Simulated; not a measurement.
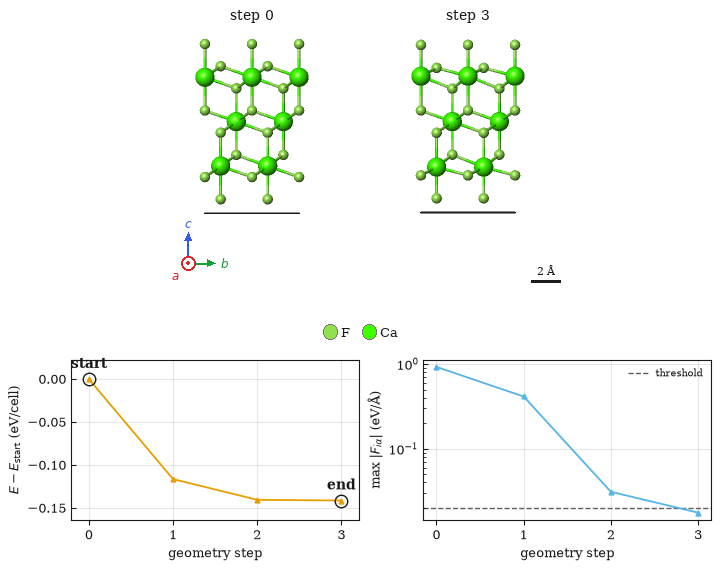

First and last geometry of a relaxation of a slab of composition Ca$_{3}$F$_{8}$ (cut from the Fm-3m phase), with the history of the run. The picture is a ball-and-stick view of the 2 × 2 repeat of the cell, outlined in the plane, without the vacuum, seen along the a axis.

Case: (1 1 1) slab, atoms relaxed. The slab is the (1 1 1) face of CaF2.

All numbers below come from DFT PBEsol, scalar-relativistic, plane waves, PAW. Set-up: plane-wave cutoff 420 eV; k-point mesh 9 × 9 × 1; occupations gaussian; smearing width 0.05 eV; no spin polarisation; dipole correction; atoms relaxed in a fixed cell; force threshold 0.02 eV/Å; at most 60 steps.

**What do the curves and the structures tell?**

It converged. The energy falls by 0.141 eV per cell of the calculation in 3 geometry steps. Largest force component: 0.93 eV/Å at the start, 0.018 eV/Å at the end. The largest moves relative to the structure's centre, 0.12 Å, are those of F atoms. Largest moves by element: F 0.12 Å, Ca 0.08 Å. The lattice vectors keep their values. Near-neighbour distances that change, for instance: Ca–F 2.347 → 2.207 Å, Ca–F 2.347 → 2.418 Å, Ca–F 2.347 → 2.289 Å, Ca–F 2.347 → 2.380 Å. Among the angles between lasting bonds that change: Ca–F–Ca 109.5° → 113.7°, Ca–F–Ca 109.5° → 107.3°, Ca–F–Ca 109.5° → 111.6°.

Run time: the PBEsol relaxation behind this (11 atoms in its input) took 1.8 min (wall time) on one thread (processor not recorded). The program was a development build.
